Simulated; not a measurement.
## Run report: Ga15P16, geometry relaxation (part 3 of 3)

The same run, continued: Ga15P16 (defect cell, 31 atoms in the cell); DFT PBE, scalar-relativistic, plane waves, PAW, spin-polarised; cutoff 420 eV, 2×2×2 k-mesh, Gaussian smearing of 0.02 eV, collinear spins. The structure derives from a Materials Project entry. It belongs to a series of runs on one base structure; here: V_Ga, charge +0, atoms relaxed at the host's cell.

Output, continued:
```
--- Relaxed structure (4 steps of the walk, 4 accepted, 0 SCFs on fresh bases) ---
  F+E_penalty+E_count = -68845.37718058 eV   max|allowed force component| = 1.473e-2 eV/Å
  atoms:
    - { symbol: Ga, position: [0.5000268790294815, 0.746499696694651, 0.7516304171316179] }
    - { symbol: Ga, position: [0.5001555448658905, -0.00015441579144588914, 0.5003712955648558] }
    - { symbol: Ga, position: [0.746827335140208, 0.2510520114868553, 0.00018642096578880274] }
    - { symbol: Ga, position: [0.50004864100163, 0.25120653769387075, 0.2470015839259544] }
    - { symbol: Ga, position: [0.7469529591501451, 0.4999337443309, 0.7515810184300737] }
    - { symbol: Ga, position: [0.7487883134071325, 0.7483202085361584, 0.49586815316700816] }
    - { symbol: Ga, position: [1.4784974408214732e-5, -0.00012356767782590035, 0.00037846730575490437] }
    - { symbol: Ga, position: [0.7487350429889081, -0.004685515764563525, 0.24886406235375907] }
    - { symbol: Ga, position: [0.004144219240277414, 0.25249918699090884, 0.752967310180851] }
    - { symbol: Ga, position: [-4.53395854507203e-5, 0.49962232747575924, 0.5001482071627453] }
    - { symbol: Ga, position: [0.2516268139431245, 0.7471059390001418, 0.00014205072171052935] }
    - { symbol: Ga, position: [-0.0042086474432706245, 0.7484448793886346, 0.24884713971858363] }
    - { symbol: Ga, position: [0.2531545432865123, 0.004417838833307902, 0.7533128511105353] }
    - { symbol: Ga, position: [0.25345073451805833, 0.252999075090326, 0.5048073349935085] }
    - { symbol: Ga, position: [0.25142060135786637, 0.4998502066680136, 0.24750262045943536] }
    - { symbol: P, position: [0.25584223628240055, 0.49972616465162106, 0.00012848305495745393] }
    - { symbol: P, position: [0.25094530887906624, 0.7505101971270299, 0.7509597804213497] }
    - { symbol: P, position: [0.2495960780266769, 0.00014962472565616114, 0.5005340521991067] }
    - { symbol: P, position: [0.5000547091726044, 0.25709789749388207, 0.0001659693625842562] }
    - { symbol: P, position: [0.2509640887508017, 0.2507835774319751, 0.2509508677900315] }
    - { symbol: P, position: [0.5001562036017092, 0.4998101057169319, 0.7577839657035407] }
    - { symbol: P, position: [0.5002107436998094, 0.7489464704320672, 0.5001973272866869] }
    - { symbol: P, position: [0.7490087344295164, -0.000485205406129563, 0.0002876429974947303] }
    - { symbol: P, position: [0.5002452596487089, -0.00033281503552959335, 0.24942129789225734] }
    - { symbol: P, position: [0.7506754271678887, 0.25078583193538495, 0.7511947472711922] }
    - { symbol: P, position: [0.749153320661025, 0.49963820492275457, 0.4998689991849923] }
    - { symbol: P, position: [-2.1200276490274117e-5, 0.7490053450751537, 0.00021616155615544752] }
    - { symbol: P, position: [0.7434007750379678, 0.7429298336213417, 0.2434306623786624] }
    - { symbol: P, position: [0.0003035167530638372, 7.20414614320819e-5, 0.7497022566443103] }
    - { symbol: P, position: [0.00035811435119892376, 0.24891152982020137, 0.5003198418194204] }
    - { symbol: P, position: [-0.00042817226086884486, 0.49956996877053594, 0.24921388824507612] }
--- Löwdin populations: 31 sites ---
  site symbol       q [e]    m [muB]
     0     Ga     12.9525    -0.0013
     1     Ga     12.9466     0.0083
     2     Ga     12.9526    -0.0013
     3     Ga     12.9524    -0.0013
     4     Ga     12.9523    -0.0013
     5     Ga     12.9524    -0.0014
     6     Ga     12.9465     0.0083
     7     Ga     12.9528    -0.0015
     8     Ga     12.9527    -0.0017
     9     Ga     12.9465     0.0083
    10     Ga     12.9526    -0.0017
    11     Ga     12.9524    -0.0015
    12     Ga     12.9524    -0.0013
    13     Ga     12.9525    -0.0013
    14     Ga     12.9526    -0.0017
    15      P      4.9954     0.2834
    16      P      4.9936     0.0312
    17      P      4.9933     0.0315
    18      P      4.9978     0.2732
    19      P      4.9935     0.0311
    20      P      4.9983     0.2713
    21      P      4.9936     0.0311
    22      P      4.9935     0.0313
    23      P      4.9936     0.0312
    24      P      4.9933     0.0320
    25      P      4.9934     0.0311
    26      P      4.9934     0.0318
    27      P      4.9971     0.2765
    28      P      4.9934     0.0314
    29      P      4.9935     0.0314
    30      P      4.9933     0.0319
  spilling = 0.002982 (of n_electrons = 275.000000)
```

File populations.tsv:
```
# site	symbol	l	j	q_up	q_dn
# orbitals = lowdin
# n_electrons = 275.000000
# spilling = 0.002982
0	Ga	0_4S	-	0.549564	0.551269
0	Ga	1_4P	-	0.933401	0.933536
0	Ga	2_3D	-	4.992669	4.992110
1	Ga	0_4S	-	0.552042	0.553778
1	Ga	1_4P	-	0.932595	0.922806
1	Ga	2_3D	-	4.992824	4.992546
2	Ga	0_4S	-	0.549445	0.551154
2	Ga	1_4P	-	0.933518	0.933702
2	Ga	2_3D	-	4.992659	4.992097
3	Ga	0_4S	-	0.549620	0.551341
3	Ga	1_4P	-	0.933246	0.933426
3	Ga	2_3D	-	4.992675	4.992115
4	Ga	0_4S	-	0.549676	0.551373
4	Ga	1_4P	-	0.933176	0.933313
4	Ga	2_3D	-	4.992680	4.992122
5	Ga	0_4S	-	0.549561	0.551304
5	Ga	1_4P	-	0.933257	0.933528
5	Ga	2_3D	-	4.992674	4.992109
6	Ga	0_4S	-	0.552085	0.553821
6	Ga	1_4P	-	0.932531	0.922723
6	Ga	2_3D	-	4.992827	4.992550
7	Ga	0_4S	-	0.549313	0.551053
7	Ga	1_4P	-	0.933694	0.933972
7	Ga	2_3D	-	4.992650	4.992083
8	Ga	0_4S	-	0.549266	0.551055
8	Ga	1_4P	-	0.933596	0.934066
8	Ga	2_3D	-	4.992654	4.992076
9	Ga	0_4S	-	0.552080	0.553816
9	Ga	1_4P	-	0.932532	0.922732
9	Ga	2_3D	-	4.992827	4.992549
10	Ga	0_4S	-	0.549319	0.551104
10	Ga	1_4P	-	0.933500	0.933970
10	Ga	2_3D	-	4.992659	4.992083
11	Ga	0_4S	-	0.549579	0.551316
11	Ga	1_4P	-	0.933223	0.933506
11	Ga	2_3D	-	4.992676	4.992109
12	Ga	0_4S	-	0.549581	0.551295
12	Ga	1_4P	-	0.933290	0.933471
12	Ga	2_3D	-	4.992672	4.992112
13	Ga	0_4S	-	0.549555	0.551258
13	Ga	1_4P	-	0.933386	0.933521
13	Ga	2_3D	-	4.992668	4.992110
14	Ga	0_4S	-	0.549370	0.551160
14	Ga	1_4P	-	0.933419	0.933884
14	Ga	2_3D	-	4.992663	4.992087
15	P	0_3S	-	0.743709	0.725693
15	P	1_3P	-	1.895719	1.630299
16	P	0_3S	-	0.680098	0.679582
16	P	1_3P	-	1.832312	1.801606
17	P	0_3S	-	0.679996	0.679461
17	P	1_3P	-	1.832443	1.801438
18	P	0_3S	-	0.744500	0.726554
18	P	1_3P	-	1.890994	1.635740
19	P	0_3S	-	0.679969	0.679468
19	P	1_3P	-	1.832312	1.801726
20	P	0_3S	-	0.744642	0.726732
20	P	1_3P	-	1.890137	1.636777
21	P	0_3S	-	0.680107	0.679605
21	P	1_3P	-	1.832233	1.801649
22	P	0_3S	-	0.679997	0.679475
22	P	1_3P	-	1.832380	1.801627
23	P	0_3S	-	0.680127	0.679621
23	P	1_3P	-	1.832292	1.801574
24	P	0_3S	-	0.680113	0.679559
24	P	1_3P	-	1.832520	1.801108
25	P	0_3S	-	0.679893	0.679382
25	P	1_3P	-	1.832356	1.801739
26	P	0_3S	-	0.680161	0.679609
26	P	1_3P	-	1.832443	1.801166
27	P	0_3S	-	0.744251	0.726300
27	P	1_3P	-	1.892529	1.633993
28	P	0_3S	-	0.680023	0.679508
28	P	1_3P	-	1.832381	1.801490
29	P	0_3S	-	0.680110	0.679589
29	P	1_3P	-	1.832349	1.801456
30	P	0_3S	-	0.680070	0.679528
30	P	1_3P	-	1.832500	1.801180
```

Trajectory as extended XYZ (Å, eV, eV/Å), 4 frames, from step=1 to step=4:
```
31
Lattice="-5.5051 5.5051 5.5051 5.5051 -5.5051 5.5051 5.5051 5.5051 -5.5051" Properties=species:S:1:pos:R:3:forces:R:3 step=1 energy=-68845.27530
Ga    5.5051    2.7526    2.7526   -0.1128   0.2499  -0.2104
Ga    0.0000    5.5051    0.0000    0.0144   0.0006  -0.0004
Ga   -2.7526    2.7526    5.5051    0.2456  -0.2291  -0.1279
Ga    0.0000    2.7526    2.7526    0.0170  -0.1102   0.0987
Ga    2.7526    5.5051    2.7526    0.0814   0.0048  -0.0935
Ga    2.7526    2.7526    5.5051   -0.0882  -0.0046  -0.0472
Ga    0.0000    0.0000    0.0000    0.0009   0.0007   0.0010
Ga   -2.7526    5.5051    2.7526   -0.3589   0.2489  -0.3299
Ga    5.5051    2.7526   -2.7526    0.0002   0.1002   0.0823
Ga    5.5051    0.0000    0.0000    0.0010  -0.0152  -0.0006
Ga    2.7526   -2.7526    5.5051   -0.1158   0.1209  -0.0309
Ga    5.5051   -2.7526    2.7526   -0.1570   0.0909   0.0289
Ga    2.7526    5.5051   -2.7526    0.1321   0.0065   0.1060
Ga    2.7526    2.7526    0.0000    0.2186   0.2472   0.1312
Ga    2.7526    0.0000    2.7526   -0.0929   0.0030   0.0649
P     1.3971   -1.3956    4.0995   -0.0684   0.0484   0.1356
P     6.8814    1.3763    1.3763   -0.0389   0.0714  -0.0320
P     1.3763    4.1288   -1.3763    0.0512   0.0443   0.0344
P    -1.3573    1.3629    4.1080   -0.1379   0.0884   0.2761
P     1.3763    1.3763    1.3763   -0.0068  -0.0004   0.0489
P     4.1335    4.1703    1.3750    0.0716  -0.2905  -0.1174
P     4.1288    1.3763    4.1288   -0.0829  -0.0307   0.0391
P    -4.1288    4.1288    4.1288   -0.0199   0.0281  -0.0747
P    -1.3763    4.1288    1.3763   -0.0939   0.0597  -0.0479
P     1.3763    6.8814    1.3763    0.0522  -0.0251  -0.0428
P     1.3763    4.1288    4.1288   -0.0125  -0.0253  -0.0140
P     4.1288   -4.1288    4.1288    0.0335  -0.0168  -0.0430
P     1.3348    1.4525    6.8649    0.4205  -0.7388   0.1240
P     4.1288    4.1288   -4.1288    0.0247   0.0187   0.0445
P     4.1288    1.3763   -1.3763    0.0220   0.0793   0.0176
P     4.1288   -1.3763    1.3763    0.0000  -0.0254  -0.0207
31
Lattice="-5.5051 5.5051 5.5051 5.5051 -5.5051 5.5051 5.5051 5.5051 -5.5051" Properties=species:S:1:pos:R:3:forces:R:3 step=2 energy=-68845.36897
Ga    5.4925    2.7716    2.7358   -0.0169   0.0683  -0.0732
Ga   -0.0008    5.5080   -0.0037   -0.0034   0.0005  -0.0078
Ga   -2.7375    2.7443    5.5050    0.0759  -0.0824  -0.0316
Ga   -0.0131    2.7389    2.7729    0.0236  -0.0301   0.0231
Ga    2.7759    5.4944    2.7249    0.0279   0.0496  -0.0138
Ga    2.7282    2.7352    5.5155   -0.0249  -0.0006  -0.0456
Ga   -0.0013    0.0044   -0.0003   -0.0059   0.0050  -0.0051
Ga   -2.7622    5.5048    2.7458   -0.1083   0.0699  -0.1122
Ga    5.5098    2.7733   -2.7413   -0.0213   0.0201   0.0211
Ga    5.5071    0.0011   -0.0023    0.0060   0.0083  -0.0019
Ga    2.7367   -2.7359    5.4940   -0.0401   0.0341   0.0043
Ga    5.5234   -2.7763    2.7251   -0.0956   0.0471   0.0345
Ga    2.7709    5.5209   -2.7343    0.0409  -0.0136   0.0377
Ga    2.7672    2.7738    0.0033    0.0704   0.0837   0.0132
Ga    2.7309   -0.0010    2.7653   -0.0135   0.0289   0.0277
P     1.3583   -1.3573    4.1388   -0.0249   0.0156   0.0538
P     6.8820    1.3852    1.3782    0.0000   0.0219  -0.0134
P     1.3787    4.1300   -1.3845    0.0329   0.0088   0.0205
P    -1.3451    1.3505    4.1620   -0.0362   0.0174   0.0283
P     1.3761    1.3889    1.3781   -0.0151  -0.0455   0.0326
P     4.1645    4.1702    1.3356    0.0151  -0.0749  -0.0073
P     4.1178    1.3818    4.1271   -0.0074  -0.0081   0.0045
P    -4.1298    4.1256    4.1267   -0.0029   0.0185  -0.0217
P    -1.3820    4.1286    1.3745   -0.0136  -0.0013   0.0023
P     1.3792    6.8850    1.3771    0.0279  -0.0144  -0.0089
P     1.3824    4.1300    4.1192   -0.0336  -0.0492   0.0467
P     4.1285   -4.1242    4.1180    0.0071  -0.0188  -0.0247
P     1.3482    1.3532    6.8555    0.0813  -0.1386   0.0012
P     4.1211    4.1300   -4.1281    0.0277   0.0208   0.0412
P     4.1283    1.3856   -1.3791    0.0036   0.0086   0.0140
P     4.1284   -1.3739    1.3833    0.0232  -0.0496  -0.0397
31
Lattice="-5.5051 5.5051 5.5051 5.5051 -5.5051 5.5051 5.5051 5.5051 -5.5051" Properties=species:S:1:pos:R:3:forces:R:3 step=3 energy=-68845.37718
Ga    5.4947    2.7810    2.7245    0.0125   0.0009   0.0016
Ga    0.0003    5.5089   -0.0020   -0.0058  -0.0009   0.0028
Ga   -2.7283    2.7303    5.4924   -0.0015  -0.0043   0.0069
Ga   -0.0101    2.7297    2.7760    0.0073  -0.0012  -0.0047
Ga    2.7777    5.4974    2.7267    0.0000   0.0111  -0.0031
Ga    2.7272    2.7324    5.5119    0.0011  -0.0040  -0.0050
Ga    0.0013    0.0028   -0.0027    0.0014  -0.0023  -0.0011
Ga   -2.7776    5.5177    2.7261   -0.0017  -0.0068  -0.0032
Ga    5.5124    2.7780   -2.7323   -0.0056  -0.0059   0.0025
Ga    5.5041    0.0026   -0.0031   -0.0012   0.0074   0.0019
Ga    2.7285   -2.7269    5.4974    0.0013   0.0017   0.0028
Ga    5.5134   -2.7735    2.7272   -0.0087   0.0028   0.0003
Ga    2.7778    5.5164   -2.7291   -0.0008  -0.0046  -0.0001
Ga    2.7765    2.7815    0.0090    0.0051  -0.0003  -0.0095
Ga    2.7302   -0.0051    2.7733    0.0016   0.0031   0.0039
P     1.3433   -1.3419    4.1588   -0.0006   0.0099   0.0083
P     6.8843    1.3840    1.3790   -0.0046  -0.0006  -0.0041
P     1.3823    4.1287   -1.3806   -0.0027  -0.0029  -0.0069
P    -1.3366    1.3384    4.1673   -0.0024   0.0030  -0.0051
P     1.3805    1.3825    1.3807   -0.0099   0.0051   0.0013
P     4.1698    4.1736    1.3332   -0.0065  -0.0053   0.0042
P     4.1230    1.3843    4.1231   -0.0056  -0.0074   0.0037
P    -4.1245    4.1276    4.1191   -0.0122   0.0013   0.0059
P    -1.3826    4.1288    1.3790    0.0045  -0.0007  -0.0074
P     1.3835    6.8874    1.3777   -0.0025  -0.0035  -0.0009
P     1.3782    4.1254    4.1229    0.0073   0.0005  -0.0012
P     4.1247   -4.1223    4.1221    0.0058  -0.0056  -0.0057
P     1.3375    1.3427    6.8423    0.0052  -0.0012  -0.0021
P     4.1259    4.1285   -4.1251   -0.0050   0.0032  -0.0033
P     4.1226    1.3860   -1.3821    0.0147   0.0021   0.0079
P     4.1245   -1.3806    1.3759    0.0097   0.0051   0.0094
31
Lattice="-5.5051 5.5051 5.5051 5.5051 -5.5051 5.5051 5.5051 5.5051 -5.5051" Properties=species:S:1:pos:R:3:forces:R:3 step=4 energy=-68845.37718
Ga    5.4947    2.7810    2.7245    0.0125   0.0009   0.0016
Ga    0.0003    5.5089   -0.0020   -0.0058  -0.0009   0.0028
Ga   -2.7283    2.7303    5.4924   -0.0015  -0.0043   0.0069
Ga   -0.0101    2.7297    2.7760    0.0073  -0.0012  -0.0047
Ga    2.7777    5.4974    2.7267    0.0000   0.0111  -0.0031
Ga    2.7272    2.7324    5.5119    0.0011  -0.0040  -0.0050
Ga    0.0013    0.0028   -0.0027    0.0014  -0.0023  -0.0011
Ga   -2.7776    5.5177    2.7261   -0.0017  -0.0068  -0.0032
Ga    5.5124    2.7780   -2.7323   -0.0056  -0.0058   0.0025
Ga    5.5041    0.0026   -0.0031   -0.0012   0.0074   0.0020
Ga    2.7285   -2.7269    5.4974    0.0013   0.0017   0.0028
Ga    5.5134   -2.7735    2.7272   -0.0087   0.0028   0.0003
Ga    2.7778    5.5164   -2.7291   -0.0008  -0.0046  -0.0001
Ga    2.7765    2.7815    0.0090    0.0051  -0.0003  -0.0096
Ga    2.7302   -0.0051    2.7733    0.0016   0.0031   0.0039
P     1.3433   -1.3419    4.1588   -0.0006   0.0099   0.0083
P     6.8843    1.3840    1.3790   -0.0046  -0.0006  -0.0042
P     1.3823    4.1287   -1.3806   -0.0027  -0.0029  -0.0069
P    -1.3366    1.3384    4.1673   -0.0024   0.0030  -0.0051
P     1.3805    1.3825    1.3807   -0.0099   0.0051   0.0014
P     4.1698    4.1736    1.3332   -0.0065  -0.0053   0.0042
P     4.1230    1.3843    4.1231   -0.0056  -0.0074   0.0037
P    -4.1245    4.1276    4.1191   -0.0122   0.0013   0.0059
P    -1.3826    4.1288    1.3790    0.0045  -0.0007  -0.0074
P     1.3835    6.8874    1.3777   -0.0025  -0.0035  -0.0009
P     1.3782    4.1254    4.1229    0.0073   0.0005  -0.0012
P     4.1247   -4.1223    4.1221    0.0058  -0.0056  -0.0057
P     1.3375    1.3427    6.8423    0.0052  -0.0011  -0.0021
P     4.1259    4.1285   -4.1251   -0.0050   0.0032  -0.0033
P     4.1226    1.3860   -1.3821    0.0147   0.0021   0.0079
P     4.1245   -1.3806    1.3759    0.0097   0.0051   0.0094
```

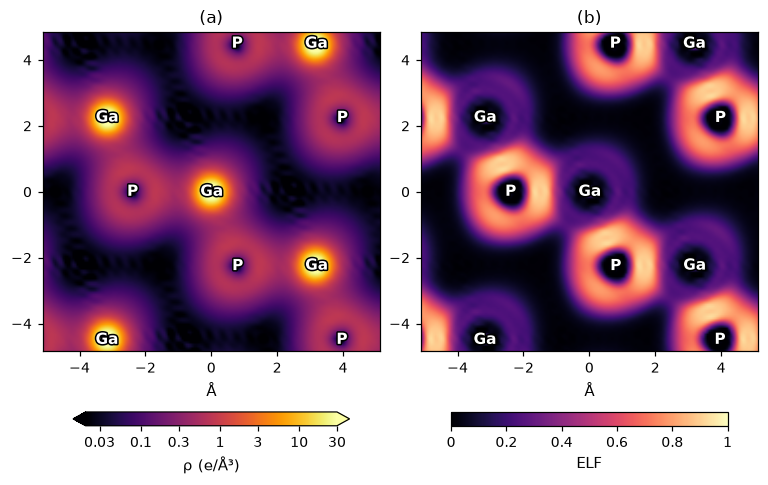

Fig. 1: (a) valence pseudo-density; (b) electron localisation function on the (010) plane of the calculation cell. The section cuts through Ga and P sites. Ga–P (2.39 Å): ρ at the midpoint is about 0.5 e/Å³; the ELF is about 0.75 at the midpoint. The density dies away to nearly zero in the voids. The plotted fields are those of the smooth pseudo-waves, so they aren't physical inside the PAW spheres.

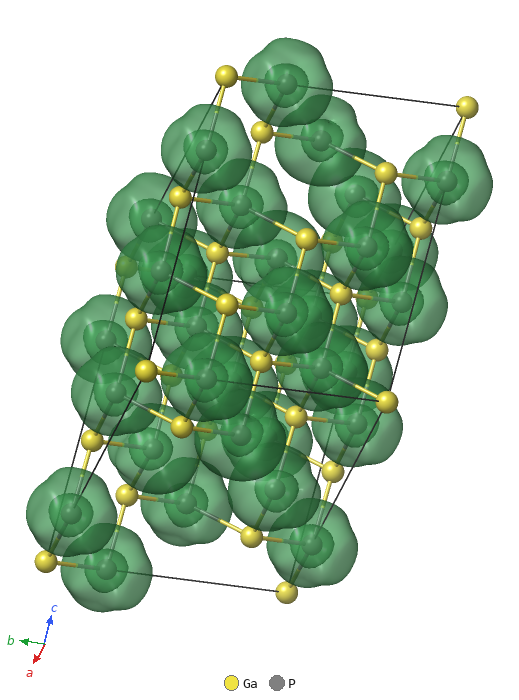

Fig. 2: Isosurface of the ELF at 0.65 (green), seen at an oblique angle. Core shells and regions of very low density are left out. Sticks mark near contacts. The outline is the calculation cell. Values along some short contacts: Ga–P (2.37 Å): the ELF is about 0.75 at the midpoint.

The PBE relaxation behind this (31 atoms in its input) took 2 min on 8 threads of Arm Neoverse V2, with a peak memory of 3.9 GiB. Command: `dft run input.yaml --threads 8 --pin off --max-ram 16384MiB --backend cpu --events-out ev --progress --plain --runs-dir out`. The machine was shared, and the program was a development build.
